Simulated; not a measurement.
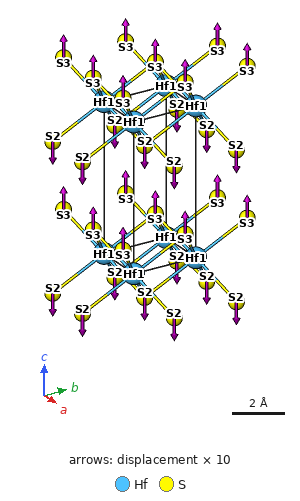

This is a relaxation of crystalline HfS₂ (set up in P-3m1). The starting structure is drawn; purple arrows show the displacements (the part carried along by the change of the cell is left out), magnified 10 times.

Style: ball-and-stick. Shown: the cell of the calculation, slightly off an axis.

Computed with DFT PBE+D3(BJ), scalar-relativistic, plane waves, PAW.

Input file:
```yaml
crystal:
  lattice:
    - [3.63966417, 0.0, 0.0]
    - [-1.81983209, 3.15204167, 0.0]
    - [0.0, 0.0, 6.0555625]
  atoms:
    - { symbol: Hf, position: [0.0, 0.0, 0.0] }
    - { symbol: S, position: [0.66666669, 0.33333334, 0.76395208] }
    - { symbol: S, position: [0.33333334, 0.66666669, 0.23604795] }
basis:
  ecutwfc: 420
kpoints:
  mp_grid: { grid: [9, 9, 6] }
hamiltonian:
  xc: pbe
  dispersion: d3bj
scf:
  occupations: { method: gaussian, width: 0.02 }
output:
  forces: true
  stress: true
  eigenvalues: true
relax:
  adjacent_minimum: "off"
  f_tol: 0.01
  max_steps: 80
  cell: { stress_tol: 0.05 }
```

Command:
```bash
dft run input.yaml --threads 1 --pin off --max-ram 2048MiB --backend cpu --events-out ev --progress --plain --runs-dir out
```

Atoms of which element are displaced furthest, and by how much?

Answer. Sulfur: up to 0.094 Å, against 0.000 Å for hafnium.

What happened in the run?

Answer. The largest moves relative to the cell, 0.094 Å, are those of S2 and S3. S2 goes along −c. Hf stays in place. Cell: a = b 3.640 → 3.606 Å (−0.9 %), c 6.056 → 5.770 Å (−4.7 %). Volume −6.5 %. The space group stays P-3m1 (No. 164). After 4 accepted moves (7 points after the start) the energy has fallen by 9.4 meV per atom. The largest force component goes from 0.23 to 0.00058 eV/Å. The pressure goes from −0.51 to −0.01 GPa. The line search rejected the trial steps at points 1, 5 of the run. At 1 point the geometry stayed and the basis and grid were re-selected for the new cell (energy shift of 0.2 meV per atom at most each time). Cost: 51 s on 1 thread of Arm Neoverse V1 (shared host), peak memory 0.39 GiB.
